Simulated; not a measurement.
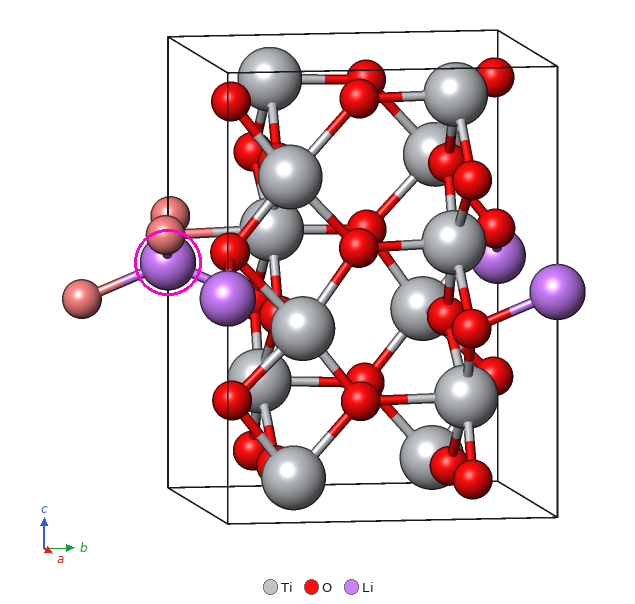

The image is a ball-and-stick drawing of a crystal, viewed slightly off an axis. Lines trace the edges of the simulation cell. The neighbours of the ringed atom that lie outside the box are added in fainter colours.

The composition is LiTi$_{12}$O$_{24}$.

> Describe the environment of the Ti atoms.

Each Ti has six O in a distorted octahedral arrangement. Some metal-metal contacts may not be counted.

> What element is marked by the ring, and how is it coordinated?

It is the only lithium atom in the cell, bonded to four O.

> In how many dimensions do the bonds extend?

The bonds build a three-dimensional framework.

The model was built from a structure listed in the Materials Project, repeated into a supercell with a point defect put in. Later steps of the study changed the cell or its atoms. The atoms were relaxed in a fixed cell with DFT PBE, scalar-relativistic, plane waves, PAW.

Timing: the PBE relaxation behind this (37 atoms in its input) took 32 s of wall time on 8 threads of Intel Xeon 6975P-C (Granite Rapids), with a peak memory of 1.7 GiB. The host was shared, so the time is rough. The program was a development build.
